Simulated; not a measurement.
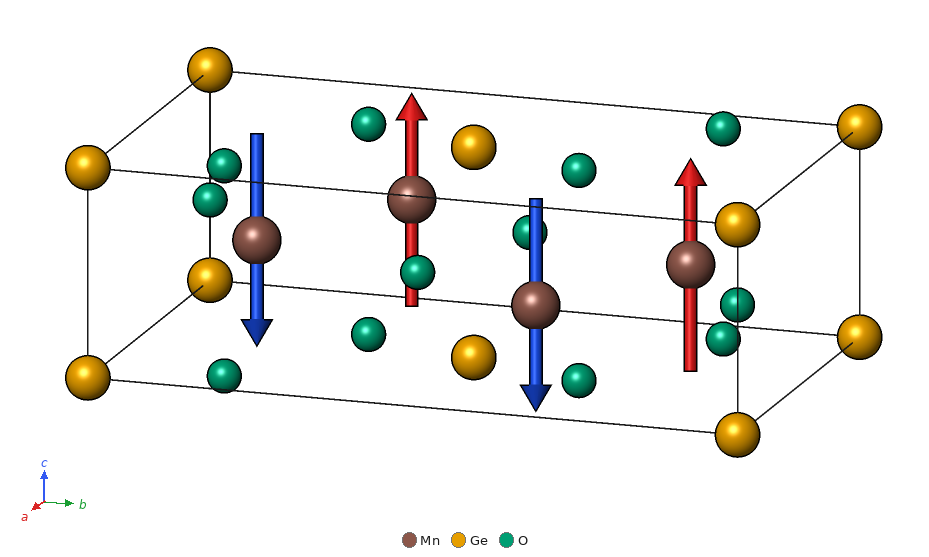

Structure drawing (spheres-only), viewed slightly off an axis. Lines trace the edges of the simulation cell. Arrows are the site magnetic moments above 0.25 μB (those induced on non-metal atoms are left out); longer means larger, and red and blue are up and down (without spin-orbit coupling the axis itself is arbitrary).

This is one of several states within 2 meV/atom of each other for Mn2GeO4. Results below were computed with DFT, PAW plane waves, PBE; the settings were a 420 eV plane-wave basis, k-point mesh 4×2×6, Fermi-Dirac smearing of 0.1 eV, collinear spins.

### How are the moments ordered?

Antiferromagnetic (within this cell). Site moments: 2 Mn +4.0 μB and 2 Mn −4.0 μB. The net spin moment of the whole cell is 0.0 μB.

Note that this is a structure as deposited in the Crystallography Open Database, scaled to 101.9 % of the listed volume, and that it hasn't been relaxed. It was run through an electronic-structure code as a DFT input.

At this level of theory the cell isn't at rest (force components up to 0.6 eV/Å), so its distances can differ from those at equilibrium, the more so the softer the solid, and its magnetic state may change on relaxation.

Time and hardware: the run behind this (14 atoms in its input) took 2.1 min on 2 threads (processor not recorded). The program was a development build.
